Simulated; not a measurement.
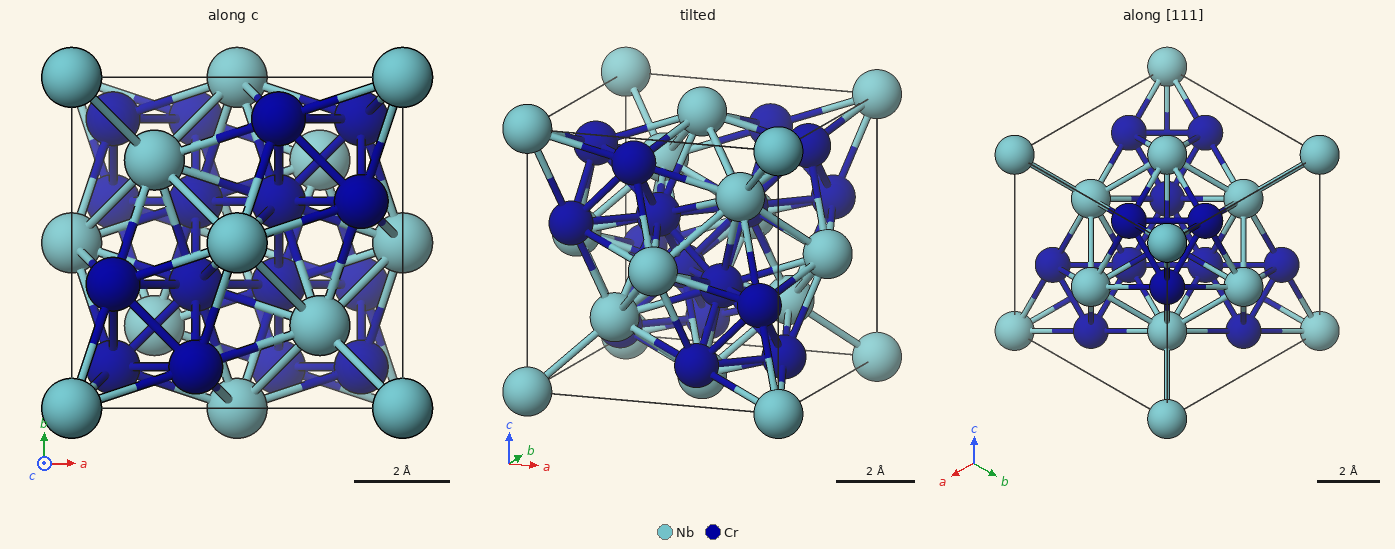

Shown here is a ball-and-stick view of the crystal, taken along the c axis, slightly off an axis and along [111]. The lines enclose the conventional unit cell; boundary atoms appear with their images.

Determine the stoichiometry.

Answer. NbCr2. The cell holds 8 Nb, 16 Cr, counting shared atoms by their share.

To which lattice type does it belong?

Answer. Face-centred cubic.

Determine the space group.

Answer. Fd-3m (No. 227), with Nb on 8a and Cr on 16d.

To which structure type does it belong?

Answer. Cubic Laves phase (C15, MgCu₂ type).

Describe the connectivity.

Answer. The bonds build a three-dimensional framework.

Starting structure: a structure as deposited in the Crystallography Open Database. Earlier steps of the study may have refined or changed the cell and positions. It went into a calculation with the program.

The run behind this (6 atoms in its input) took 4.6 s on 2 threads (processor not recorded). The program was a development build.
